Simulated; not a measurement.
## Run report: Cu2O, single-point calculation

Cu2O (Pn-3m, 6 atoms in the cell), computed with DFT PBE, scalar-relativistic, plane waves, PAW, no spin polarisation.

The structure derives from a Materials Project entry. Figures and captions count atoms from 1; the log counts them from 0 in places.

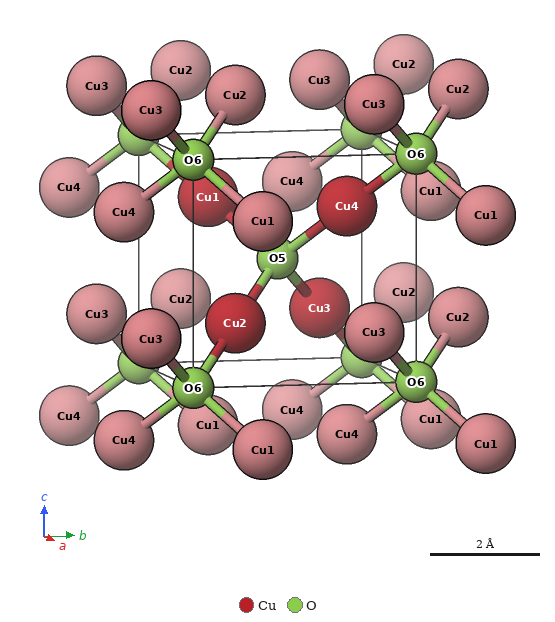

Fig. 1: The input geometry (ball-and-stick view of the cell of the calculation, seen slightly off an axis; neighbours outside the cell are drawn fainter; atoms are numbered from 1 in the order of the input). Near neighbours in the crystal (not all of them lie inside the picture): Cu has 2 O at 1.84 Å; O has 4 Cu at 1.84 Å.

### Input file
```yaml
crystal:
  lattice:
    - [4.24669932, 0.0, 0.0]
    - [0.0, 4.24669932, 0.0]
    - [0.0, 0.0, 4.24669932]
  atoms:
    - { symbol: Cu, position: [0.25, 0.25, 0.75] }
    - { symbol: Cu, position: [0.75, 0.25, 0.25] }
    - { symbol: Cu, position: [0.25, 0.75, 0.25] }
    - { symbol: Cu, position: [0.75, 0.75, 0.75] }
    - { symbol: O, position: [0.5, 0.5, 0.5] }
    - { symbol: O, position: [0.0, 0.0, 0.0] }
basis:
  ecutwfc: 420
kpoints:
  mp_grid: { grid: [4, 4, 4] }
hamiltonian:
  xc: pbe
scf:
  occupations: { method: gaussian, width: 0.1 }
output:
  forces: true
  stress: true
  eigenvalues: true
```

Run as:
```bash
dft run input.yaml --threads 8 --pin off --max-ram 20480MiB --backend cpu --events-out ev --progress --plain --runs-dir out
```

### The program's output
```
Engine: dft, aarch64-unknown-linux-gnu
Pseudopotentials: kind: paw
Pseudopotential: Cu, paw, valence charge 19, recommended cutoff 420 eV (normal), Cu.paw
Pseudopotential: O, paw, valence charge 6, recommended cutoff 420 eV (normal), O.paw
Functional definition: PBE
  parameter kappa = 0.804
  parameter beta = 0.06672455060314922
  exchange = pbe_x(kappa = kappa, mu = beta*pi^2/3)
  correlation = pbe_c(beta = beta)
Crystal: 6 atoms, lattice volume = 76.587 Å³
Basis set: ecut = 420 eV, 1503 PW (Γ), exchange–correlation on 60×60×60 points (8 copies of the dense FFT grid, shifted against one another)
Bands: 53, of which v1, the nominal top of the filled ones, is band 44 counted from 1 (43 counted from 0)
Symmetry: 48 space group operations
Space group: Pn-3m (ITA 224), of the structure as read, at distance tolerance 4.2e-5 Å
k-points: 10 of 64
Non-local potential: Cu, projectors of the file, l = 0: 3, l = 1: 2, l = 2: 3, l = 3: 1
Non-local potential: O, projectors of the file, l = 0: 2, l = 1: 2, l = 2: 1
PAW form: soft (Blöchl's): semilocal exchange-correlation on the pseudo side does not see the compensation charge
PAW one-centre angular grid: Cu, 590 points (default); XC on 64 Gauss nodes
PAW one-centre angular grid: O, 110 points (default); XC on 64 Gauss nodes
Initial density: superposition of atomic densities (neutral atoms: chi_scale 0, normalization atom), corrected by the library's trained network
Initial wavefunctions: pseudopotential atomic-orbital guess
Functional: x = pbe(κ = 0.804, μ = 0.2195149727645171), c = pbe(β = 0.06672455060314922)
SCF iter   1: F=—  HF=-27632.939872 eV  |F-HF|=—  |Δ(HF+E_count)|=         —  Δρ=1.22e-3  dr2=4.78e-4  ethr=1.77e-3  ⟨swp⟩=6.5  Hψ=1968  notcnv=0  defer=4
preconditioner: auto → Resta (q_TF=auto, 2.792 Å⁻¹)  ε∞=10.9  [insulator: Δε(μ)=0.557 eV  Ē_g=10.094 eV  σ=0.100 eV  W_gap=1.00  n_scr=26 (ndim 8)  ℏωp=31.8 eV  f_vac=0.020  D(μ)=0.00/eV (n_scr^D=0)  ε∞_Penn≈10.9]
SCF iter   2: F=—  HF=-27632.940533 eV  |F-HF|=—  |Δ(HF+E_count)|=   6.61e-4  Δρ=6.20e-4  dr2=1.56e-4  ethr=5.43e-7  ⟨swp⟩=3.1  Hψ=1113  notcnv=0  defer=4
SCF iter   3: F=—  HF=-27632.940817 eV  |F-HF|=—  |Δ(HF+E_count)|=   2.84e-4  Δρ=5.13e-4  dr2=1.19e-4  ethr=1.77e-7  ⟨swp⟩=2.0  Hψ=777  notcnv=0  defer=2
automatic band count: iteration 3 solves 52 bands in place of 53: the levels show a gap, and the empty bands left out lie too high to hold charge; the band table lists the bands solved (type scf.n_extra_bands for more)
SCF iter   4: F=—  HF=-27632.940790 eV  |F-HF|=—  |Δ(HF+E_count)|=   2.71e-5  Δρ=1.66e-4  dr2=1.23e-5  ethr=1.35e-7  ⟨swp⟩=2.0  Hψ=710  notcnv=0  defer=2
SCF iter   5: F=—  HF=-27632.940618 eV  |F-HF|=—  |Δ(HF+E_count)|=   1.72e-4  Δρ=7.43e-5  dr2=5.03e-6  ethr=1.40e-8  ⟨swp⟩=2.0  Hψ=780  notcnv=0  defer=2
SCF iter   6: F=—  HF=-27632.940617 eV  |F-HF|=—  |Δ(HF+E_count)|=   7.82e-7  Δρ=4.21e-5  dr2=9.82e-7  ethr=5.71e-9  ⟨swp⟩=2.2  Hψ=769  notcnv=0  defer=2
SCF iter   7: F=-27632.940617 eV  HF=-27632.940617 eV  |F-HF|=3.34e-8  |Δ(HF+E_count)|=   6.38e-9  Δρ=1.24e-5  dr2=5.40e-8  ethr=1.14e-10  ⟨swp⟩=5.7  Hψ=2114  notcnv=0
SCF 1 converged in 7 iterations: F = -27632.940617 eV  dr2 = 5.40e-8
  greatest PAW one-centre occupation: 1.000 electrons in one spin orbital (limit 2), on the Cu atom at site 3 (counted from 0), in its partial waves of l = 0
```

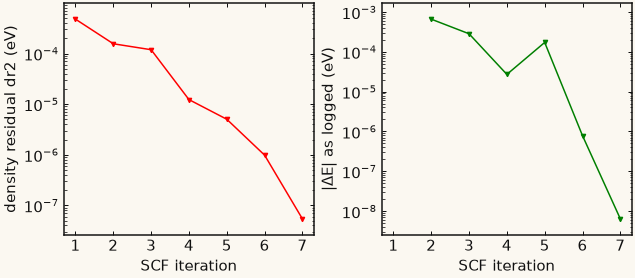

Fig. 2: Convergence of the self-consistent field: density residual dr2 and size of the energy change against the SCF iteration. The residual falls at every step.

```
SCF converged after 7 iterations
Free energy (F): -27632.940617 eV
Harris-Foulkes:  -27632.940617 eV  (|F-HF|=3.34e-8)
Internal energy: -27632.940616 eV  (E = F + TS)
E sigma→0 (E₀):  -27632.940617 eV
Entropy (-TS):   -0.000001 eV (-0.000 meV/atom)
Fermi energy:    11.457016 eV
--- Per-component energies (eV) ---
  E_band       = -1818.734105
  E_kinetic    = 1545.682224
  E_local      = -19674.716577  (includes V_loc(G=0)·N_el)
  E_nonlocal   = 1675.731060
  E_hartree    = 8589.046661
  E_xc         = -499.093721
  E_vxc        = -641.618278  (∫ρ·V_xc dr)
  E_paw        = -6980.969239  (= ΣΔE_a)
  E_vpaw       = -1901.938607  (= ΣTr[D̂ρ^β])
  E_aug_tail   = 0.005989  (compensation charges beyond the density's cutoff)
  E_ewald      = -12288.627013
  E_smearing   = -0.000001  (= −TS)
  E_closure    = -0.000000  (closes the sum)
  Σ components = -27632.940617   (vs F -27632.940617, Δ=0.00e0)
--- Forces (eV/Å), atoms counted from 1 ---
  atom   1  Cu     0.00000000    -0.00000000    -0.00000000
  atom   2  Cu     0.00000000    -0.00000000     0.00000000
  atom   3  Cu     0.00000000    -0.00000000    -0.00000000
  atom   4  Cu     0.00000000    -0.00000000     0.00000000
  atom   5  O     -0.00000000     0.00000000     0.00000000
  atom   6  O     -0.00000000     0.00000000     0.00000000
  max |Σ_I F_I| component: 3.47e-18 eV/Å
--- Stress (GPa, compression-positive) ---
        4.569118       0.000000       0.000000
        0.000000       4.569118       0.000000
        0.000000       0.000000       4.569118
  P = ⅓ Tr σ = 4.5691 GPa (45.691 kbar)
--- Band table (eV; the first three rows and the last of 10) ---
  k-point 0: bands = ["-100.9275", "-100.9261", "-100.9261", "-100.9261", "-58.4874", "-58.4725", "-58.4725", "-58.4725", "-58.2483", "-58.2483", "-58.2404", "-58.2404", "-58.2404", "-58.2368", "-58.2368", "-58.2368", "-9.1174", "-8.3474", "3.7933", "3.7933", "3.7933", "6.2057", "6.2665", "6.2665", "6.2665", "8.0984", "8.0984", "8.2297", "8.2297", "8.2297", "9.1280", "9.1280", "9.2435", "9.2435", "9.2435", "9.3866", "9.3866", "9.3866", "9.5911", "9.5911", "9.5911", "11.1700", "11.1700", "11.1700", "11.7253", "12.3438", "12.3438", "19.1353", "19.1353", "19.1353", "20.4677", "20.4677"]
  k-point 1: bands = ["-100.9274", "-100.9263", "-100.9260", "-100.9260", "-58.4852", "-58.4746", "-58.4724", "-58.4724", "-58.2471", "-58.2467", "-58.2415", "-58.2400", "-58.2400", "-58.2385", "-58.2372", "-58.2372", "-9.0034", "-8.4584", "3.9547", "4.0206", "4.0206", "5.3376", "5.7496", "5.7496", "6.8885", "8.2100", "8.2108", "8.4030", "8.5921", "8.5921", "9.1003", "9.1078", "9.1212", "9.1716", "9.2728", "9.2728", "9.3991", "9.5045", "9.5045", "9.5966", "9.5966", "9.7748", "11.0183", "11.0183", "12.2508", "13.2740", "13.7510", "18.1472", "18.5534", "18.8695", "18.8695", "19.4666"]
  k-point 2: bands = ["-100.9268", "-100.9268", "-100.9261", "-100.9261", "-58.4799", "-58.4799", "-58.4724", "-58.4724", "-58.2443", "-58.2443", "-58.2426", "-58.2426", "-58.2395", "-58.2395", "-58.2377", "-58.2377", "-8.7295", "-8.7295", "4.4169", "4.4169", "4.4735", "4.4735", "5.1453", "5.1453", "7.6881", "7.6881", "8.5613", "8.5613", "8.7643", "8.7643", "8.9643", "8.9643", "9.1067", "9.1067", "9.1081", "9.1081", "9.2787", "9.2787", "9.4711", "9.4711", "9.9548", "9.9548", "10.7695", "10.7695", "13.4422", "13.4422", "15.3727", "15.3727", "18.6044", "18.6044", "18.8397", "18.8397"]
  k-point 9: bands = ["-100.9266", "-100.9264", "-100.9264", "-100.9264", "-58.4880", "-58.4723", "-58.4723", "-58.4723", "-58.2475", "-58.2475", "-58.2475", "-58.2372", "-58.2372", "-58.2370", "-58.2370", "-58.2370", "-8.9330", "-8.4273", "3.8928", "3.8928", "3.8928", "5.3704", "5.3704", "5.3704", "7.8822", "7.8822", "7.8822", "8.6076", "8.6076", "8.8459", "8.8459", "8.8459", "9.1978", "9.1978", "9.1978", "9.3989", "9.3989", "9.3989", "9.5365", "9.5365", "10.1766", "10.5926", "10.5926", "10.5926", "13.5743", "13.5743", "13.5743", "16.0741", "16.0741", "16.0741", "18.2451", "18.9244"]
```

### Key numbers

| quantity | value |
| --- | --- |
| outcome | converged |
| space group (tolerance 0.01 Å) | Pn-3m (224) |
| electrons treated | 88 |
| free energy | −27632.9406 eV |
| Fermi energy | 11.457 eV |
| gap on the k-point mesh | 0.56 eV |
| pressure | 4.57 GPa |
| largest force (length of the vector) | under 0.001 eV/Å |
| hardware | 8 threads of Arm Neoverse V2, 24 GiB of memory available, shared host |
| wall time | 0.95 s (CPU time 3 s) |
| peak memory | 0.44 GiB |
